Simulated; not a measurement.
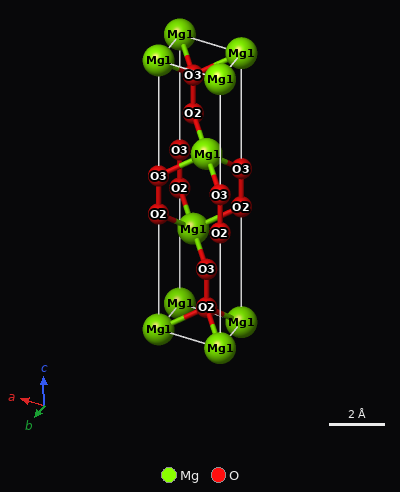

**Figure 1.** The structure as given in the input (ball-and-stick view of the cell 3 times as large as that of the calculation, set on its symmetry axes, seen at an oblique angle; atoms are numbered from 1 in the order of the input). Near neighbours in the crystal (not all of them lie inside the picture): Mg has 6 O at 2.08 Å; O has 3 Mg at 2.08 Å and 1 O at 1.47 Å.

# MgO2: GW calculation (part 1 of 2)

- system: MgO2 (R-3m, 3 atoms in the cell)
- method: G0W0 on r2SCAN, plane waves, PAW, no spin polarisation

The structure derives from a Materials Project entry. The geometry comes from this level: r2SCAN. It belongs to a series of runs on one base structure; here: bands and screening cutoff. Figures and captions count atoms from 1; the log counts them from 0 in places.

### Output
```
Engine: dft, aarch64-unknown-linux-gnu
Pseudopotentials: kind: paw
Pseudopotential: Mg, paw, valence charge 10, recommended cutoff 500 eV (meta_gga), Mg.paw
Pseudopotential: O, paw, valence charge 6, recommended cutoff 500 eV (meta_gga), O.paw
Functional definition: r2SCAN
  parameter k0 = 0.174
  parameter k1 = 0.065
  parameter a1 = 4.9479
  exchange = r2scan_x(k0 = k0, k1 = k1, a1 = a1)
  correlation = r2scan_c
Crystal: 3 atoms, lattice volume = 29.880 Å³
Basis set: ecut = 500 eV, 763 PW (Γ), exchange–correlation on 120×120×120 points (64 copies of the dense FFT grid, shifted against one another)
Bands: 15, of which v1, the nominal top of the filled ones, is band 11 counted from 1 (10 counted from 0)
Symmetry: 12 space group operations
Space group: R-3m (ITA 166), of the structure as read, at distance tolerance 3.1e-5 Å
k-points: 32 of 216
Non-local potential: Mg, projectors of the file, l = 0: 3, l = 1: 2, l = 2: 1
Non-local potential: O, projectors of the file, l = 0: 2, l = 1: 2, l = 2: 1
PAW form: soft (Blöchl's): semilocal exchange-correlation on the pseudo side does not see the compensation charge
PAW frozen core: Mg, regenerated for the run's functional (the file was generated under x = pbe(κ = 0.804, μ = 0.2195149727645171), c = pbe(β = 0.06672455060314922))
PAW frozen core: O, regenerated for the run's functional (the file was generated under x = pbe(κ = 0.804, μ = 0.2195149727645171), c = pbe(β = 0.06672455060314922))
PAW one-centre angular grid: Mg, 302 points (default); XC on 224 Gauss nodes
PAW one-centre angular grid: O, 302 points (default); XC on 160 Gauss nodes
Initial density: superposition of atomic densities (neutral atoms: chi_scale 0, normalization atom), corrected by the library's trained network
Initial wavefunctions: pseudopotential atomic-orbital guess
Functional: x = r2scan, c = r2scan; τ floored in thin density (d = 2e-4 eV/Å³)
SCF iter   1: F=—  HF=-3063.648504 eV  |F-HF|=—  |Δ(HF+E_count)|=         —  Δρ=1.08e-2  dr2=1.10e-2  dr2_τ=1.41e-1  ethr=1.77e-3  ⟨swp⟩=4.3  Hψ=2286  notcnv=0  defer=60
preconditioner: auto → none  [insulator: Δε(μ)=3.124 eV  Ē_g=17.981 eV  n_scr=8 (ndim 8)  ℏωp=25.4 eV  f_vac=0.036  ε∞_Penn≈3.0]
SCF iter   2: F=—  HF=-3063.726262 eV  |F-HF|=—  |Δ(HF+E_count)|=   7.78e-2  Δρ=5.12e-3  dr2=2.63e-3  dr2_τ=2.31e-4  ethr=5.00e-5  ⟨swp⟩=3.0  Hψ=1190  notcnv=0  defer=64
SCF iter   3: F=—  HF=-3063.726708 eV  |F-HF|=—  |Δ(HF+E_count)|=   4.46e-4  Δρ=1.39e-3  dr2=3.36e-4  dr2_τ=4.04e-5  ethr=1.20e-5  ⟨swp⟩=2.2  Hψ=735  notcnv=0  defer=64
SCF iter   4: F=—  HF=-3063.726614 eV  |F-HF|=—  |Δ(HF+E_count)|=   9.46e-5  Δρ=3.02e-4  dr2=1.22e-5  dr2_τ=4.48e-6  ethr=1.53e-6  ⟨swp⟩=2.0  Hψ=717  notcnv=0  defer=64
SCF iter   5: F=—  HF=-3063.726617 eV  |F-HF|=—  |Δ(HF+E_count)|=   2.90e-6  Δρ=5.76e-5  dr2=2.53e-7  dr2_τ=6.00e-8  ethr=5.56e-8  ⟨swp⟩=2.0  Hψ=683  notcnv=0
SCF iter   6: F=-3063.726617 eV  HF=-3063.726617 eV  |F-HF|=1.40e-9  |Δ(HF+E_count)|=   4.26e-7  Δρ=1.06e-5  dr2=1.32e-8  dr2_τ=2.20e-9  ethr=4.55e-10  ⟨swp⟩=5.0  Hψ=1674  notcnv=0
SCF 1 converged in 6 iterations: F = -3063.726617 eV  dr2 = 1.32e-8
  greatest PAW one-centre occupation: 1.000 electrons in one spin orbital (limit 2), on the Mg atom at site 0 (counted from 0), in its partial waves of l = 0
NSCF: frozen V_eff on 32 k-points
G₀W₀ screening: q 1/32
G₀W₀ screening: q 2/32 (q-point 6)
G₀W₀ screening: q 3/32 (q-point 7)
G₀W₀ screening: q 4/32 (q-point 8)
G₀W₀ screening: q 5/32 (q-point 11)
G₀W₀ screening: q 6/32 (q-point 20)
G₀W₀ screening: q 7/32 (q-point 21)
G₀W₀ screening: q 8/32 (q-point 22)
G₀W₀ screening: q 9/32 (q-point 24)
G₀W₀ screening: q 10/32 (q-point 2)
G₀W₀ screening: q 11/32 (q-point 3)
G₀W₀ screening: q 12/32 (q-point 5)
G₀W₀ screening: q 13/32 (q-point 9)
G₀W₀ screening: q 14/32 (q-point 10)
G₀W₀ screening: q 15/32 (q-point 12)
G₀W₀ screening: q 16/32 (q-point 15)
G₀W₀ screening: q 17/32 (q-point 16)
G₀W₀ screening: q 18/32 (q-point 17)
G₀W₀ screening: q 19/32 (q-point 18)
G₀W₀ screening: q 20/32 (q-point 19)
G₀W₀ screening: q 21/32 (q-point 23)
G₀W₀ screening: q 22/32 (q-point 25)
G₀W₀ screening: q 23/32 (q-point 26)
G₀W₀ screening: q 24/32 (q-point 28)
G₀W₀ screening: q 25/32 (q-point 29)
G₀W₀ screening: q 26/32 (q-point 30)
G₀W₀ screening: q 27/32 (q-point 31)
G₀W₀ screening: q 28/32 (q-point 4)
G₀W₀ screening: q 29/32 (q-point 13)
G₀W₀ screening: q 30/32 (q-point 14)
G₀W₀ screening: q 31/32 (q-point 27)
G₀W₀ screening: q 32/32
G₀W₀ self-energy: k 1/18
G₀W₀ self-energy: k 2/18
G₀W₀ self-energy: k 3/18
G₀W₀ self-energy: k 4/18
G₀W₀ self-energy: k 5/18
G₀W₀ self-energy: k 6/18
G₀W₀ self-energy: k 7/18
G₀W₀ self-energy: k 8/18
G₀W₀ self-energy: k 9/18
G₀W₀ self-energy: k 10/18
G₀W₀ self-energy: k 11/18
G₀W₀ self-energy: k 12/18
G₀W₀ self-energy: k 13/18
G₀W₀ self-energy: k 14/18
G₀W₀ self-energy: k 15/18
G₀W₀ self-energy: k 16/18
G₀W₀ self-energy: k 17/18
G₀W₀ self-energy: k 18/18
G₀W₀ screening: q 1/32
G₀W₀ screening: q 2/32 (q-point 6)
G₀W₀ screening: q 3/32 (q-point 7)
G₀W₀ screening: q 4/32 (q-point 8)
G₀W₀ screening: q 5/32 (q-point 11)
G₀W₀ screening: q 6/32 (q-point 20)
G₀W₀ screening: q 7/32 (q-point 21)
G₀W₀ screening: q 8/32 (q-point 22)
G₀W₀ screening: q 9/32 (q-point 24)
G₀W₀ screening: q 10/32 (q-point 2)
G₀W₀ screening: q 11/32 (q-point 3)
G₀W₀ screening: q 12/32 (q-point 5)
G₀W₀ screening: q 13/32 (q-point 9)
G₀W₀ screening: q 14/32 (q-point 10)
G₀W₀ screening: q 15/32 (q-point 12)
G₀W₀ screening: q 16/32 (q-point 15)
G₀W₀ screening: q 17/32 (q-point 16)
G₀W₀ screening: q 18/32 (q-point 17)
G₀W₀ screening: q 19/32 (q-point 18)
G₀W₀ screening: q 20/32 (q-point 19)
G₀W₀ screening: q 21/32 (q-point 23)
G₀W₀ screening: q 22/32 (q-point 25)
G₀W₀ screening: q 23/32 (q-point 26)
G₀W₀ screening: q 24/32 (q-point 28)
G₀W₀ screening: q 25/32 (q-point 29)
G₀W₀ screening: q 26/32 (q-point 30)
G₀W₀ screening: q 27/32 (q-point 31)
G₀W₀ screening: q 28/32 (q-point 4)
G₀W₀ screening: q 29/32 (q-point 13)
G₀W₀ screening: q 30/32 (q-point 14)
G₀W₀ screening: q 31/32 (q-point 27)
G₀W₀ screening: q 32/32
G₀W₀ self-energy: k 19/29
G₀W₀ self-energy: k 20/29
G₀W₀ self-energy: k 21/29
G₀W₀ self-energy: k 22/29
G₀W₀ self-energy: k 23/29
G₀W₀ self-energy: k 24/29
G₀W₀ self-energy: k 25/29
G₀W₀ self-energy: k 26/29
G₀W₀ self-energy: k 27/29
G₀W₀ self-energy: k 28/29
G₀W₀ self-energy: k 29/29
NSCF: frozen V_eff on 1 k-points
NSCF: frozen V_eff on 1 k-points
NSCF: frozen V_eff on 1 k-points
SCF converged after 6 iterations
Free energy (F): -3063.726617 eV
Harris-Foulkes:  -3063.726617 eV  (|F-HF|=1.40e-9)
Internal energy: -3063.726617 eV  (E = F + TS)
E sigma→0 (E₀):  -3063.726617 eV
Fermi energy:    6.474413 eV
--- Per-component energies (eV) ---
  E_band       = -369.809193
  E_kinetic    = 429.235693
  E_local      = -2116.044173  (includes V_loc(G=0)·N_el)
  E_nonlocal   = 191.041036
  E_hartree    = 738.566376
  E_xc         = -174.388206
  E_vxc        = -251.957760  (∫ρ·V_xc dr)
  E_paw        = -615.418777  (= ΣΔE_a)
  E_vpaw       = -115.765935  (= ΣTr[D̂ρ^β])
  E_aug_tail   = 0.002012  (compensation charges beyond the density's cutoff)
  E_vtau       = 16.550184  (kinetic-family band-sum trace: ∫τ·v_τ [+ j·A + Jᵃ·Aᵃ] dr)
  E_ewald      = -1516.630488
  E_core_change = -0.090090  (= ΣΔE_core)
  E_smearing   = -0.000000  (= −TS)
  E_closure    = -0.000000  (closes the sum)
  Σ components = -3063.726617   (vs F -3063.726617, Δ=0.00e0)
--- Band table (eV; the first three rows and the last of 32) ---
  k-point 0: bands = ["-69.5599", "-34.6841", "-34.6549", "-34.6549", "-16.1671", "-8.9991", "-1.3944", "2.8869", "2.8869", "5.6091", "5.6091", "11.9917", "12.3292", "19.9435", "21.8712"]
  k-point 1: bands = ["-69.5592", "-34.6827", "-34.6652", "-34.6570", "-16.0350", "-9.0780", "-1.1959", "2.1677", "2.7898", "5.4366", "5.4944", "12.1400", "13.1631", "19.9967", "20.5690"]
  k-point 2: bands = ["-69.5579", "-34.6865", "-34.6790", "-34.6612", "-15.7569", "-9.2379", "-0.7565", "0.8725", "2.6039", "5.2658", "5.2721", "11.8435", "15.1309", "18.6259", "20.3637"]
  k-point 31: bands = ["-69.5597", "-34.6890", "-34.6550", "-34.6550", "-15.6290", "-10.7013", "1.4631", "2.3333", "2.3333", "6.4744", "6.4744", "9.6342", "12.2786", "17.3329", "22.0730"]
```

Time and hardware: the run behind this (3 atoms in its input) took 4.3 min of wall time on 2 threads of Arm Neoverse N1, with a peak memory of 0.5 GiB. The command was `dft run input.yaml --threads 2 --pin off --max-ram 3686MiB --backend cpu --events-out ev --progress --plain --runs-dir out`. The host was shared with other jobs. The program was a development build.
